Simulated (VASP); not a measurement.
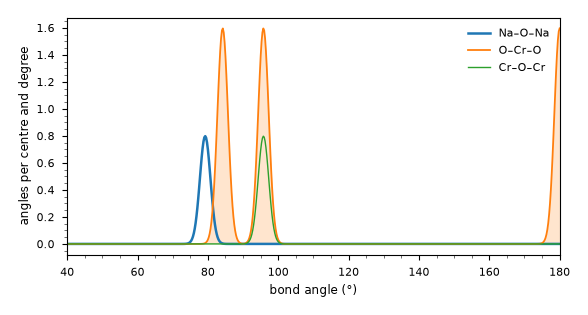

Bond-angle distributions computed from the structure of NaCrO2; each angle is a Gaussian of σ = 1.5°. Bonds counted: Na–O up to 2.83 Å, Cr–O up to 2.50 Å. Basis of the simulation: the geometry relaxed with VASP Kohn-Sham DFT of a periodic cell, PBE with D3, VASP PAW PBE potentials, recommended (VASP 6.6.1).

> Give the groups of angles for each curve.

Na–O–Na: 79° (3 per centre)
O–Cr–O: 84° (6 per centre); 96° (6 per centre); 180° (3 per centre)
Cr–O–Cr: 96° (3 per centre)

> What coordination geometry do the angles point to, counting the bonds named above alone?

Cr has 6 O neighbours in an octahedral arrangement (distorted).

The structure has space group R-3m (No. 166); other forms of this composition would give other results.

Cost: the PBE+D3 cell relaxation behind this (4 atoms in its input) took 13 min of wall time on one MPI rank of Intel Xeon 6975P-C (Granite Rapids). Launch command: `mpirun -np 1 vasp_std > vasp.out`. The host was shared, so the time is rough.
